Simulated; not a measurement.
# Ni3Sn: relaxation and properties, part 3 of 3

The task, for Ni3Sn: relax cell and atoms.

DFT PBE, scalar-relativistic, plane waves, PAW. Earlier steps stand in the parts before.

### 4 Full relaxation

Contents of input.yaml:

```yaml
crystal:
  lattice:
    - [5.3147340331, 0.0, 0.0]
    - [-2.6573670165, 4.602694687, 0.0]
    - [0.0, 0.0, 4.252796151]
  atoms:
    - { symbol: Ni, position: [0.8405137324, 0.6810274649, 0.25] }
    - { symbol: Ni, position: [0.1594862676, 0.8405137324, 0.75] }
    - { symbol: Ni, position: [0.3189725351, 0.1594862676, 0.25] }
    - { symbol: Ni, position: [0.1594862676, 0.3189725351, 0.75] }
    - { symbol: Ni, position: [0.8405137324, 0.1594862676, 0.25] }
    - { symbol: Ni, position: [0.6810274649, 0.8405137324, 0.75] }
    - { symbol: Sn, position: [0.3333333333, 0.6666666667, 0.25] }
    - { symbol: Sn, position: [0.6666666667, 0.3333333333, 0.75] }
basis:
  ecutwfc: 420
kpoints:
  mp_grid: { grid: [9, 9, 8] }
hamiltonian:
  xc: pbe
scf:
  occupations: { method: gaussian, width: 0.1 }
output:
  forces: true
  stress: true
  eigenvalues: true
  write_density: true
  write_potential: true
  elf: true
  volumetric_format: npy
relax:
  adjacent_minimum: "off"
  f_tol: 0.005
  max_steps: 80
  cell: { stress_tol: 0.05 }
```

On the command line:

```
> dft run input.yaml --threads 2 --pin off --max-ram 5120MiB --backend cpu --events-out ev --progress --plain --runs-dir out
```

Standard output:

```text
Warning: RAYON_NUM_THREADS=2 ignored (pool sized by the plan → 2); use --threads N
Engine: dft, x86_64-unknown-linux-gnu
Pseudopotentials: kind: paw
Pseudopotential: Ni, paw, valence charge 18, recommended cutoff 420 eV (normal), Ni.paw
Pseudopotential: Sn, paw, valence charge 14, recommended cutoff 420 eV (normal), Sn.paw
Functional definition: PBE
  parameter kappa = 0.804
  parameter beta = 0.06672455060314922
  exchange = pbe_x(kappa = kappa, mu = beta*pi^2/3)
  correlation = pbe_c(beta = beta)
Crystal: 8 atoms, lattice volume = 104.032 Å³
Basis set: ecut = 420 eV, 2025 PW (Γ), exchange–correlation on 72×72×60 points (8 copies of the dense FFT grid, shifted against one another)
Bands: 82, of which v1, the nominal top of the filled ones, is band 68 counted from 1 (67 counted from 0)
Symmetry: 24 space group operations
Space group: P63/mmc (ITA 194), of the structure as read, at distance tolerance 4.7e-5 Å
k-points: 60 of 648
Non-local potential: Ni, projectors of the file, l = 0: 3, l = 1: 2, l = 2: 3, l = 3: 1
Non-local potential: Sn, projectors of the file, l = 0: 2, l = 1: 2, l = 2: 2, l = 3: 2
PAW form: soft (Blöchl's): semilocal exchange-correlation on the pseudo side does not see the compensation charge
PAW one-centre angular grid: Ni, 590 points (default); XC on 64 Gauss nodes
PAW one-centre angular grid: Sn, 590 points (default); XC on 64 Gauss nodes
Initial density: superposition of atomic densities (neutral atoms: chi_scale 0, normalization atom), corrected by the library's trained network
Initial wavefunctions: pseudopotential atomic-orbital guess
Functional: x = pbe(κ = 0.804, μ = 0.2195149727645171), c = pbe(β = 0.06672455060314922)
SCF iter   1: F=—  HF=-47088.143852 eV  |F-HF|=—  |Δ(HF+E_count)|=         —  Δρ=2.93e-3  dr2=2.44e-3  ethr=1.77e-3  ⟨swp⟩=5.4  Hψ=17602  notcnv=0  defer=80
preconditioner: auto → Kerker (q_TF=auto, 2.853 Å⁻¹)  [metal: Δε(μ)=0.023 eV  Ē_g=11.722 eV  σ=0.100 eV  W_gap=0.13  n_scr=44 (ndim 8)  ℏωp=34.2 eV  f_vac=0.000  D(μ)=5.07/eV (n_scr^D=46)]
SCF iter   2: F=—  HF=-47088.143569 eV  |F-HF|=—  |Δ(HF+E_count)|=   2.83e-4  Δρ=1.60e-3  dr2=1.02e-3  ethr=1.79e-6  ⟨swp⟩=2.1  Hψ=9410  notcnv=0  defer=110
SCF iter   3: F=—  HF=-47088.143964 eV  |F-HF|=—  |Δ(HF+E_count)|=   3.95e-4  Δρ=3.85e-4  dr2=1.32e-4  ethr=7.50e-7  ⟨swp⟩=2.0  Hψ=6461  notcnv=0  defer=110
SCF iter   4: F=—  HF=-47088.143946 eV  |F-HF|=—  |Δ(HF+E_count)|=   1.74e-5  Δρ=1.29e-4  dr2=2.42e-5  ethr=9.74e-8  ⟨swp⟩=2.0  Hψ=6114  notcnv=0  defer=110
SCF iter   5: F=—  HF=-47088.143941 eV  |F-HF|=—  |Δ(HF+E_count)|=   5.20e-6  Δρ=6.38e-5  dr2=4.77e-6  ethr=1.78e-8  ⟨swp⟩=2.0  Hψ=6571  notcnv=0  defer=110
SCF iter   6: F=-47088.143940 eV  HF=-47088.143940 eV  |F-HF|=1.81e-8  |Δ(HF+E_count)|=   7.61e-7  Δρ=1.25e-5  dr2=9.48e-8  ethr=7.35e-11  ⟨swp⟩=12.3  Hψ=41505  notcnv=0
SCF 1 converged in 6 iterations: F = -47088.143940 eV  dr2 = 9.48e-8
relax step   1: F+E_penalty+E_count = -47088.14394023 eV  Δ(F+E_penalty+E_count) = +0.000e0 eV  max|allowed force component| = 3.684e-3 eV/Å  Δτ_max = 0.0000 Å  P = +0.110 GPa  Ω = 104.032 Å³  (6 SCF iters, dr2 threshold 1.00e-7 eV, accepted)
Crystal: 8 atoms, lattice volume = 104.095 Å³
Initial density: handed on by an earlier stage of this run
Initial wavefunctions: those handed on with the density
iter 1 solved again at ethr=4.23e-9 eV; its pass at ethr=3.10e-3 eV (dr2=5.75e-6 eV) is discarded
SCF iter   1: F=—  HF=-47088.143991 eV  |F-HF|=—  |Δ(HF+E_count)|=         —  Δρ=8.21e-5  dr2=6.67e-6  ethr=4.23e-9  ⟨swp⟩=3.0  Hψ=21511  notcnv=0
preconditioner: auto → Kerker (q_TF=auto, 2.853 Å⁻¹)  [metal: Δε(μ)=0.021 eV  Ē_g=11.724 eV  σ=0.100 eV  W_gap=0.12  n_scr=44 (ndim 8)  ℏωp=34.1 eV  f_vac=0.000  D(μ)=5.06/eV (n_scr^D=46)]
SCF iter   2: F=—  HF=-47088.143985 eV  |F-HF|=—  |Δ(HF+E_count)|=   5.78e-6  Δρ=4.81e-5  dr2=3.00e-6  ethr=4.23e-9  ⟨swp⟩=1.0  Hψ=4920  notcnv=0
iter 3 did not close the SCF: its close was put off for the readings that it lacked (scf_convergence_deferred on its scf_iter line)
SCF iter   3: F=-47088.143984 eV  HF=-47088.143984 eV  |F-HF|=6.41e-8  |Δ(HF+E_count)|=   9.47e-7  Δρ=1.08e-5  dr2=1.08e-7  ethr=2.20e-9  ⟨swp⟩=2.0  Hψ=6864  notcnv=0
iter 4 did not close the SCF: its close was put off for the readings that it lacked (scf_convergence_deferred on its scf_iter line)
SCF iter   4: F=-47088.143984 eV  HF=-47088.143984 eV  |F-HF|=1.03e-8  |Δ(HF+E_count)|=   2.04e-8  Δρ=4.37e-6  dr2=1.33e-8  ethr=7.94e-11  ⟨swp⟩=2.1  Hψ=7133  notcnv=0
iter 5 did not close the SCF: its close was put off for the readings that it lacked (scf_convergence_deferred on its scf_iter line)
SCF iter   5: F=-47088.143984 eV  HF=-47088.143984 eV  |F-HF|=8.22e-10  |Δ(HF+E_count)|=   2.44e-9  Δρ=1.35e-6  dr2=1.27e-9  ethr=9.79e-12  ⟨swp⟩=2.0  Hψ=6638  notcnv=0
SCF iter   6: F=-47088.143984 eV  HF=-47088.143984 eV  |F-HF|=7.28e-12  |Δ(HF+E_count)|=  1.24e-10  Δρ=3.11e-7  dr2=7.58e-11  ethr=1.00e-12  ⟨swp⟩=4.8  Hψ=27277  notcnv=0
SCF 2 converged in 6 iterations: F = -47088.143984 eV  dr2 = 7.58e-11
relax step   2: F+E_penalty+E_count = -47088.14398387 eV  Δ(F+E_penalty+E_count) = -4.365e-5 eV  max|allowed force component| = 5.886e-4 eV/Å  Δτ_max = 0.0002 Å  P = +0.010 GPa  Ω = 104.095 Å³  energy of the carried Pulay correction = -3.853e-5 eV  (6 SCF iters, dr2 threshold 1.91e-7 eV, accepted)
Crystal: 8 atoms, lattice volume = 104.099 Å³
iter 1 solved again at ethr=8.84e-10 eV; its pass at ethr=3.10e-3 eV (dr2=1.20e-6 eV) is discarded
SCF iter   1: F=—  HF=-47088.144001 eV  |F-HF|=—  |Δ(HF+E_count)|=         —  Δρ=5.79e-5  dr2=1.79e-6  ethr=8.84e-10  ⟨swp⟩=3.0  Hψ=22400  notcnv=0
preconditioner: auto → Kerker (q_TF=auto, 2.853 Å⁻¹)  [metal: Δε(μ)=0.022 eV  Ē_g=11.724 eV  σ=0.100 eV  W_gap=0.13  n_scr=44 (ndim 8)  ℏωp=34.1 eV  f_vac=0.000  D(μ)=5.06/eV (n_scr^D=46)]
SCF iter   2: F=—  HF=-47088.143997 eV  |F-HF|=—  |Δ(HF+E_count)|=   4.22e-6  Δρ=3.18e-5  dr2=7.44e-7  ethr=8.84e-10  ⟨swp⟩=1.0  Hψ=4920  notcnv=0
SCF iter   3: F=—  HF=-47088.143997 eV  |F-HF|=—  |Δ(HF+E_count)|=   2.23e-7  Δρ=7.05e-6  dr2=4.35e-8  ethr=5.47e-10  ⟨swp⟩=2.2  Hψ=5983  notcnv=0
iter 4 did not close the SCF: its close was put off for the readings that it lacked (scf_convergence_deferred on its scf_iter line)
SCF iter   4: F=-47088.143997 eV  HF=-47088.143997 eV  |F-HF|=2.02e-9  |Δ(HF+E_count)|=   5.79e-9  Δρ=2.27e-6  dr2=3.06e-9  ethr=3.20e-11  ⟨swp⟩=2.1  Hψ=7056  notcnv=0
iter 5 did not close the SCF: its close was put off for the readings that it lacked (scf_convergence_deferred on its scf_iter line)
SCF iter   5: F=-47088.143997 eV  HF=-47088.143997 eV  |F-HF|=4.00e-10  |Δ(HF+E_count)|=  2.55e-10  Δρ=8.13e-7  dr2=4.30e-10  ethr=2.25e-12  ⟨swp⟩=2.0  Hψ=6728  notcnv=0
SCF iter   6: F=-47088.143997 eV  HF=-47088.143997 eV  |F-HF|=2.91e-11  |Δ(HF+E_count)|=  3.64e-11  Δρ=1.51e-7  dr2=2.88e-11  ethr=1.00e-12  ⟨swp⟩=5.0  Hψ=26447  notcnv=0
SCF 3 converged in 6 iterations: F = -47088.143997 eV  dr2 = 2.88e-11
relax step   3: F+E_penalty+E_count = -47088.14399675 eV  Δ(F+E_penalty+E_count) = -1.288e-5 eV  max|allowed force component| = 3.403e-4 eV/Å  Δτ_max = 0.0000 Å  P = +0.001 GPa  Ω = 104.099 Å³  energy of the carried Pulay correction = -4.048e-5 eV  (6 SCF iters, accepted)
Initial wavefunctions: pseudopotential atomic-orbital guess (no wavefunctions were taken with the density)
iter 1 solved again at ethr=4.71e-8 eV; its pass at ethr=3.10e-3 eV (dr2=6.41e-5 eV) is discarded
SCF iter   1: F=—  HF=-47088.144024 eV  |F-HF|=—  |Δ(HF+E_count)|=         —  Δρ=1.10e-4  dr2=2.58e-7  ethr=4.71e-8  ⟨swp⟩=3.6  Hψ=31968  notcnv=0
preconditioner: auto → Kerker (q_TF=auto, 2.853 Å⁻¹)  [metal: Δε(μ)=0.023 eV  Ē_g=11.724 eV  σ=0.100 eV  W_gap=0.13  n_scr=44 (ndim 8)  ℏωp=34.1 eV  f_vac=0.000  D(μ)=5.06/eV (n_scr^D=46)]
SCF iter   2: F=—  HF=-47088.144042 eV  |F-HF|=—  |Δ(HF+E_count)|=   1.78e-5  Δρ=5.58e-5  dr2=6.73e-8  ethr=1.90e-10  ⟨swp⟩=2.0  Hψ=8278  notcnv=0
iter 3 did not close the SCF: its close was put off for the readings that it lacked (scf_convergence_deferred on its scf_iter line)
SCF iter   3: F=-47088.144049 eV  HF=-47088.144049 eV  |F-HF|=1.96e-10  |Δ(HF+E_count)|=   7.74e-6  Δρ=4.90e-7  dr2=4.73e-11  ethr=4.94e-11  ⟨swp⟩=1.0  Hψ=4920  notcnv=0
iter 4 did not close the SCF: its close was put off for the readings that it lacked (scf_convergence_deferred on its scf_iter line)
SCF iter   4: F=-47088.144049 eV  HF=-47088.144049 eV  |F-HF|=0.00e0  |Δ(HF+E_count)|=  2.84e-10  Δρ=1.03e-7  dr2=3.53e-12  ethr=1.00e-12  ⟨swp⟩=1.3  Hψ=5066  notcnv=0
iter 5 did not close the SCF: its close was put off for the readings that it lacked (scf_convergence_deferred on its scf_iter line)
SCF iter   5: F=-47088.144049 eV  HF=-47088.144049 eV  |F-HF|=1.46e-11  |Δ(HF+E_count)|=  7.28e-12  Δρ=4.79e-8  dr2=1.36e-12  ethr=1.00e-12  ⟨swp⟩=1.0  Hψ=4920  notcnv=0
iter 6 did not close the SCF: its close was put off for the readings that it lacked (scf_convergence_deferred on its scf_iter line)
SCF iter   6: F=-47088.144049 eV  HF=-47088.144049 eV  |F-HF|=2.18e-11  |Δ(HF+E_count)|=  7.28e-12  Δρ=1.66e-8  dr2=1.95e-13  ethr=1.00e-12  ⟨swp⟩=1.0  Hψ=4920  notcnv=0
SCF iter   7: F=-47088.144049 eV  HF=-47088.144049 eV  |F-HF|=1.46e-11  |Δ(HF+E_count)|=  7.28e-12  Δρ=3.21e-9  dr2=9.56e-15  ethr=1.00e-12  ⟨swp⟩=3.2  Hψ=18420  notcnv=0
SCF 4 converged in 7 iterations: F = -47088.144049 eV  dr2 = 9.56e-15
relax step   4: F+E_penalty+E_count = -47088.14404943 eV  Δ(F+E_penalty+E_count) = -5.268e-5 eV  max|allowed force component| = 3.534e-4 eV/Å  Δτ_max = 0.0000 Å  P = +0.000 GPa  Ω = 104.099 Å³  stress off target by 6.78e-4 GPa  SCF on the basis re-selected at this cell (its energy is not comparable with the rows above)  (7 SCF iters)
basis re-selected at this cell: Δ(F+E_penalty+E_count) = -5.268e-5 eV, ΔP = -0.001 GPa vs the last step (what re-selecting the basis moved, of the pressure what is left beyond the Pulay correction that the steps carried, after the strain that the cell walked since its last selection, with what the two solves' SCF thresholds leave and, on support functions, any second-order correction that the steps lacked; it is no measure of the basis error at this ecutwfc). This SCF's stress stands 6.78e-4 GPa from its target on what of the cell is left free (relax.cell.stress_tol is 5.00e-2 GPa) and its largest allowed force component is 3.53e-4 eV/Å (relax.f_tol is 5.00e-3 eV/Å): within both
SCF converged after 7 iterations
Free energy (F): -47088.144049 eV
Harris-Foulkes:  -47088.144049 eV  (|F-HF|=1.46e-11)
Internal energy: -47088.118726 eV  (E = F + TS)
E sigma→0 (E₀):  -47088.131388 eV
Entropy (-TS):   -0.025323 eV (-3.165 meV/atom)
Fermi energy:    17.364787 eV
--- Per-component energies (eV) ---
  E_band       = -1746.176615
  E_kinetic    = 2084.261903
  E_local      = -23443.939220  (includes V_loc(G=0)·N_el)
  E_nonlocal   = 3777.476580
  E_hartree    = 10304.085205
  E_xc         = -1272.571351
  E_vxc        = -847.562543  (∫ρ·V_xc dr)
  E_paw        = -18086.113153  (= ΣΔE_a)
  E_vpaw       = -3924.586562  (= ΣTr[D̂ρ^β])
  E_aug_tail   = 0.002807  (compensation charges beyond the density's cutoff)
  E_ewald      = -20451.321497
  E_smearing   = -0.025323  (= −TS)
  E_closure    = 0.000000  (closes the sum)
  Σ components = -47088.144049   (vs F -47088.144049, Δ=0.00e0)
--- Forces (eV/Å), atoms counted from 1 ---
  atom   1  Ni    -0.00000000    -0.00035336     0.00000000
  atom   2  Ni     0.00030602    -0.00017668     0.00000000
  atom   3  Ni     0.00030602     0.00017668    -0.00000000
  atom   4  Ni     0.00000000     0.00035336    -0.00000000
  atom   5  Ni    -0.00030602     0.00017668    -0.00000000
  atom   6  Ni    -0.00030602    -0.00017668     0.00000000
  atom   7  Sn    -0.00000000     0.00000000     0.00000000
  atom   8  Sn    -0.00000000    -0.00000000    -0.00000000
  max |Σ_I F_I| component: 2.08e-17 eV/Å
--- Stress (GPa, compression-positive) ---
        0.000678       0.000000       0.000000
        0.000000       0.000678       0.000000
        0.000000       0.000000       0.000095
  P = ⅓ Tr σ = 0.0005 GPa (0.005 kbar)
--- Band table (eV; the first three rows and the last of 60) ---
  k-point 0: bands = ["-85.5131", "-85.5015", "-85.5015", "-85.4996", "-85.4948", "-85.4948", "-45.9686", "-45.9573", "-45.9558", "-45.9558", "-45.9456", "-45.9456", "-45.9364", "-45.9345", "-45.9345", "-45.9298", "-45.8964", "-45.8853", "-45.8853", "-45.8684", "-45.8678", "-45.8678", "-45.8656", "-45.8656", "-3.9879", "-3.9784", "-3.9784", "-3.9759", "-3.9759", "-3.9688", "-3.9688", "-3.9479", "-3.9171", "-3.9171", "6.0596", "9.9930", "13.1486", "13.1486", "13.3297", "13.3297", "13.4984", "13.7640", "13.9486", "14.4714", "14.4714", "14.7788", "14.7788", "15.0457", "15.1070", "15.1475", "15.4106", "15.5857", "15.5857", "15.6391", "15.6391", "16.2691", "16.2691", "16.3661", "16.3661", "16.4456", "16.4456", "16.5804", "16.5804", "16.8381", "17.0473", "17.1687", "17.1772", "17.4703", "17.6165", "17.6165", "18.3306", "18.3306", "19.8265", "21.7717", "23.2376", "23.2376", "24.1303", "24.1303", "24.4253", "24.6820", "26.1007", "26.1007"]
  k-point 1: bands = ["-85.5126", "-85.5013", "-85.5013", "-85.5001", "-85.4951", "-85.4951", "-45.9667", "-45.9604", "-45.9604", "-45.9571", "-45.9482", "-45.9482", "-45.9353", "-45.9286", "-45.9276", "-45.9276", "-45.8977", "-45.8848", "-45.8848", "-45.8716", "-45.8678", "-45.8678", "-45.8657", "-45.8657", "-3.9861", "-3.9861", "-3.9837", "-3.9807", "-3.9807", "-3.9574", "-3.9574", "-3.9466", "-3.9174", "-3.9174", "6.1898", "9.9056", "13.2118", "13.2118", "13.2429", "13.4346", "13.4346", "13.5709", "13.9253", "14.5082", "14.5082", "14.7515", "14.7515", "14.9171", "15.0983", "15.4649", "15.4904", "15.5978", "15.5978", "15.6418", "15.6418", "16.2553", "16.2553", "16.2822", "16.2822", "16.4947", "16.4947", "16.5615", "16.5615", "16.7381", "17.0487", "17.0946", "17.1643", "17.4533", "17.5351", "17.5351", "18.2739", "18.2739", "20.5518", "21.0000", "22.7001", "22.7001", "23.3823", "23.3823", "23.7577", "25.5913", "26.7896", "26.7896"]
  k-point 2: bands = ["-85.5111", "-85.5016", "-85.5005", "-85.5005", "-85.4958", "-85.4958", "-45.9663", "-45.9663", "-45.9623", "-45.9568", "-45.9546", "-45.9546", "-45.9311", "-45.9249", "-45.9151", "-45.9151", "-45.9013", "-45.8847", "-45.8847", "-45.8806", "-45.8678", "-45.8678", "-45.8661", "-45.8661", "-3.9958", "-3.9958", "-3.9867", "-3.9867", "-3.9727", "-3.9442", "-3.9441", "-3.9441", "-3.9184", "-3.9184", "6.5746", "9.5555", "12.6771", "13.1852", "13.3906", "13.3906", "13.7169", "13.7169", "14.1213", "14.6097", "14.6097", "14.6753", "14.6753", "14.8867", "15.0609", "15.4833", "15.4833", "15.6235", "15.7353", "15.7353", "16.0667", "16.2057", "16.2057", "16.2187", "16.2187", "16.4167", "16.4931", "16.4931", "16.5527", "16.5527", "16.8558", "17.0678", "17.1517", "17.3304", "17.3304", "17.3990", "18.0761", "18.0761", "20.0525", "21.5268", "21.8938", "21.8938", "22.3343", "22.3343", "23.2570", "27.7419", "27.8764", "27.8764"]
  k-point 59: bands = ["-85.5045", "-85.5045", "-85.5001", "-85.5001", "-85.4982", "-85.4982", "-45.9639", "-45.9639", "-45.9599", "-45.9599", "-45.9429", "-45.9429", "-45.9212", "-45.9212", "-45.9003", "-45.9003", "-45.8947", "-45.8947", "-45.8908", "-45.8908", "-45.8886", "-45.8886", "-45.8712", "-45.8712", "-3.9776", "-3.9776", "-3.9633", "-3.9633", "-3.9573", "-3.9573", "-3.9394", "-3.9394", "-3.9388", "-3.9388", "8.9911", "8.9911", "11.1927", "11.1927", "12.2066", "12.2066", "14.1020", "14.1020", "14.4531", "14.4531", "14.7142", "14.7142", "14.9091", "14.9091", "15.0942", "15.0942", "15.4037", "15.4037", "15.7285", "15.7285", "15.7405", "15.7405", "16.2740", "16.2740", "16.2928", "16.2928", "16.5122", "16.5122", "16.5683", "16.5683", "16.6916", "16.6916", "17.0103", "17.0103", "17.0699", "17.0699", "19.7982", "19.7982", "21.4751", "21.4751", "21.9141", "21.9141", "26.4879", "26.4879", "27.0155", "27.0155", "27.6028", "27.6028"]
--- Relaxed structure (3 steps of the walk, 3 accepted, 1 SCFs on fresh bases) ---
  F+E_penalty+E_count = -47088.14404943 eV   max|allowed force component| = 3.534e-4 eV/Å   (the final SCF, on the basis selected at the relaxed cell)
  cell:  # Å, volume = 104.0990 Å³
    - [5.313495764251927, -2.8860698170057374e-11, -4.672951872915733e-31]
    - [-2.6567478821009693, 4.60162231475761, 7.451322642658188e-20]
    - [3.2653286638980864e-35, 6.884870366023405e-20, 4.2575078050891655]
  atoms:
    - { symbol: Ni, position: [0.8405294192594291, 0.6810588385188582, 0.25] }
    - { symbol: Ni, position: [0.15947058074057108, 0.8405294192594293, 0.75] }
    - { symbol: Ni, position: [0.3189411614811419, 0.159470580740571, 0.25] }
    - { symbol: Ni, position: [0.15947058074057094, 0.3189411614811419, 0.75] }
    - { symbol: Ni, position: [0.8405294192594289, 0.15947058074057102, 0.25] }
    - { symbol: Ni, position: [0.6810588385188582, 0.8405294192594293, 0.75] }
    - { symbol: Sn, position: [0.33333333333333337, 0.6666666666666667, 0.25] }
    - { symbol: Sn, position: [0.6666666666666667, 0.3333333333333333, 0.75] }
```

Run time: 93 s. Hardware: 2 threads of AMD EPYC (Zen 3), shared host; peak memory 0.73 GiB.

Relaxation path:

| step | E - E(step 1) (eV/cell) | largest force component (eV/Å) | pressure (GPa) | volume (Å³) |
| --- | --- | --- | --- | --- |
| 1 | 0.0000 | 0.0037 | 0.11 | 104.03 |
| 2 | 0.0000 | 0.0006 | 0.01 | 104.09 |
| 3 | -0.0001 | 0.0003 | 0.00 | 104.10 |
| 4 | -0.0001 | 0.0004 | 0.00 | 104.10 |

Step 1 is the start. Step 4 repeats the geometry before it on a plane-wave basis chosen anew for that cell, so its energy need not be comparable with the rows above.

|  | before | after | change |
| --- | --- | --- | --- |
| a (Å) | 5.315 | 5.313 | 0.0 % |
| b (Å) | 5.315 | 5.313 | 0.0 % |
| c (Å) | 4.253 | 4.258 | +0.1 % |
| volume (Å³/atom) | 13.00 | 13.01 | +0.1 % |
| shortest distance (Å) | 2.543 | 2.542 | 0.0 % |
| space group (0.01 Å) | P6_3/mmc | P6_3/mmc | same |

Forces and stress were held to the start's 24 operations: a distortion of lower symmetry was not tested.

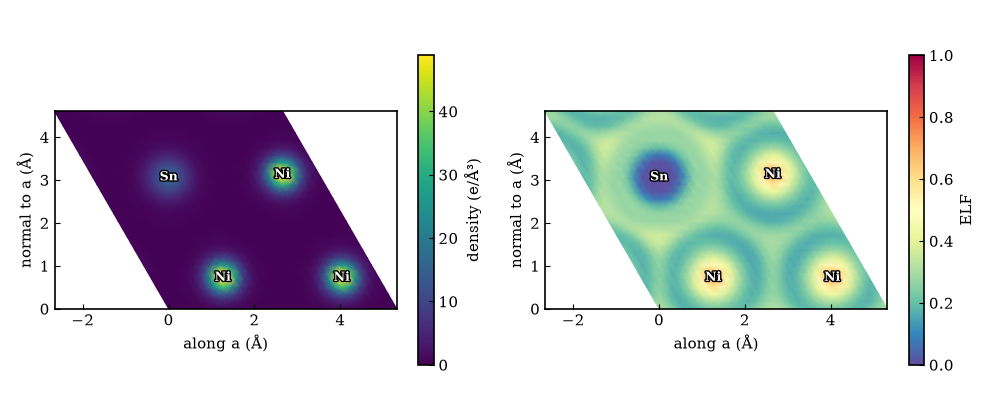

Density (left) and ELF (right) in a lattice plane of the grid's cell (edges 5.31 and 5.31 Å, at 0.250 of the third edge), which holds Ni and Sn. Only atoms in the plane are labelled. Both are smooth fields of the valence electrons: close to the nuclei they are not physical.

### 5 What came out

This closing draws on all 3 parts. Changes of volume or cell count from the first structure of part 1.

```
                                                               quantity                                                                       value
                                                           relaxed cell  a = 5.313 Å, b = 5.313 Å, c = 4.258 Å, α = 90.00°, β = 90.00°, γ = 120.00°
                                                   space group (0.01 Å)                                                          P6_3/mmc (No. 194)
                                                                 volume                                                               13.01 Å³/atom
formation energy (elements from runs with the same settings, not shown)                                                               -0.17 eV/atom
```

What this shows: Relaxation raised the volume by 2.0 %. PBE usually gives cells somewhat too large. A measured lattice constant a of Ni3Sn is 5.2961 Å (powder; quoted in “Characterization of Ni3Sn intermetallic nanoparticles fabricated by thermal plasma process and catalytic properties for methanol decomposition”, 2019, pmc:6586106); the calculated 5.313 Å misses it by +0.3 %. That is the cell relaxed with PBE, without thermal expansion or zero-point motion. The final runs have no spin polarisation, so no magnetic state was tried and one may lie lower.
